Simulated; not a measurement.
The calculation's input:

```
crystal:
  lattice:
    - [2.8270770242, 0.0, 0.0]
    - [-1.4135385121, 2.4483205214, 0.0]
    - [0.0, 0.0, 28.778989605]
  atoms:
    - { symbol: Al, position: [0.33333333, 0.66666666, 0.2606067865] }
    - { symbol: Al, position: [0.0, 0.0, 0.3404045243] }
    - { symbol: Al, position: [0.66666667, 0.33333334, 0.4202022622] }
    - { symbol: Al, position: [0.0, 0.0, 0.5] }
    - { symbol: Al, position: [0.33333333, 0.66666666, 0.5797977378] }
    - { symbol: Al, position: [0.0, 0.0, 0.6595954757] }
    - { symbol: Al, position: [0.66666667, 0.33333334, 0.7393932135] }
  periodic: [true, true, false]
hamiltonian:
  xc: pbe
  pseudopotentials: { kind: paw }
kpoints:
  mp_grid: { grid: [11, 11, 1] }
scf:
  occupations: { method: fermi_dirac, width: 0.05 }
output:
  forces: true
  eigenvalues: true
  write_density: true
  write_potential: true
  elf: true
  volumetric_format: npy
```

Command:

```sh
dft run input.yaml --threads 4 --pin off --max-ram 11264MiB --backend cpu --events-out ev --progress --plain --runs-dir out
```

The calculation used Kohn-Sham DFT of a periodic cell, PBE, built-in PAW.

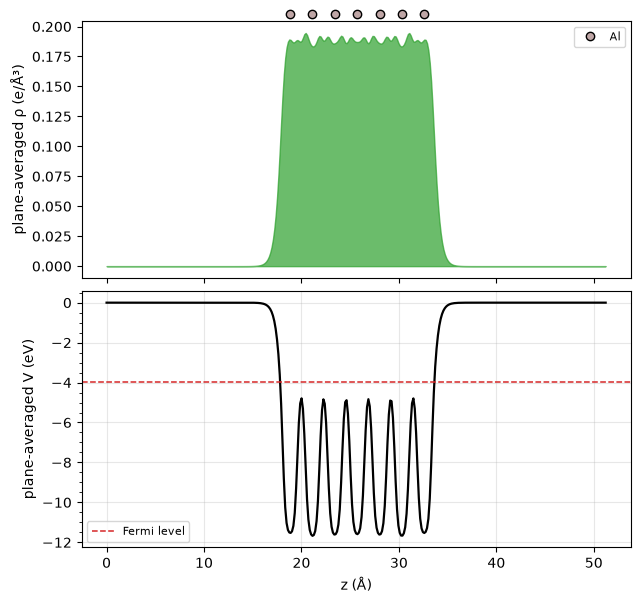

Al (slab). Plane average of the electrostatic potential energy of an electron and of the valence charge density (pseudo) across the slab. Circles mark the heights of the atoms.

Core electrons are frozen (PAW), and the valence fields are smoothed inside the atomic spheres.

### How far below the vacuum level is the Fermi level?

The potential is flat in the vacuum, 3.99 eV above the Fermi level; this is the work function, the same on both faces.

### What are the slab's thickness and the vacuum gap?

The outermost nuclei are 13.8 Å apart, in 7 atomic planes; the rest of the cell's height, 37.6 Å, is vacuum.

Time and hardware: the run behind this (7 atoms in its input) took 2.5 s of wall time on 4 threads of Arm Neoverse V2, with a peak memory of 0.62 GiB. The host was shared with other jobs. The program was a development build.
